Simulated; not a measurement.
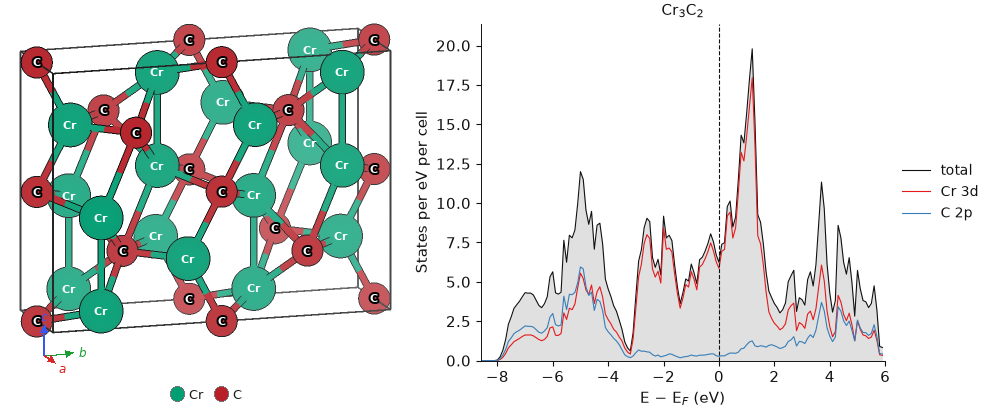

Density of states of Cr₃C₂, space group Cmcm (No. 63), 10 atoms in the cell, beside the structure. Level of theory: DFT r2SCAN, scalar-relativistic, plane waves, PAW, no spin polarisation, 14×14×6 k mesh, 500 eV cutoff. Energies are counted from the Fermi level. The partial curves are projected on Löwdin-orthogonalised atomic shells.

It is a metal. The density of states at the Fermi level is about 7.1 per eV and cell (mean within 0.25 eV), or 0.71 per atom. By projected weight, the states within 0.3 eV of the Fermi level are Cr 3d almost alone. Over the range shown, the centre of the Cr 3d weight lies 0.5 eV below the Fermi level, and about 50 % of the shell is filled. The tallest peak in the window is at 1.2 eV; by projected weight it is Cr 3d almost alone.

The run has no spin polarisation, so a magnetic state may lie lower.

Run time: the r2SCAN single point behind this (10 atoms in its input) took 2.2 min on 4 threads of Intel Xeon Platinum 8259CL (Skylake/Cascade Lake), with a peak memory of 2.5 GiB. The host was shared, so the time is rough. The program was a development build.
